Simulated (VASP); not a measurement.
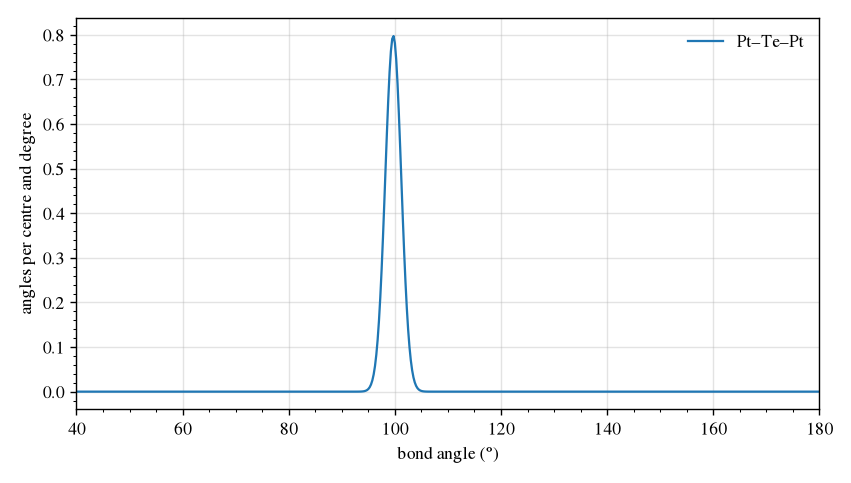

Bond-angle distributions computed from the structure of TePt; each angle is a Gaussian of σ = 1.5°. Bonds counted: Pt–Te up to 3.32 Å. Basis of the simulation: an entry of the Crystallography Open Database, as set up for an electronic-structure calculation.

### Give the groups of angles for each curve.

Pt–Te–Pt: 100° (3 per centre)

The structure has space group R-3m (No. 166); other forms of this composition would give other results.

Timing: the PBE single point behind this (4 atoms in its input) needed 4.8 min of wall time on one MPI rank of Intel Xeon 6975P-C (Granite Rapids). Command: `mpirun -np 1 vasp_std > vasp.out`. The host was shared with other jobs.
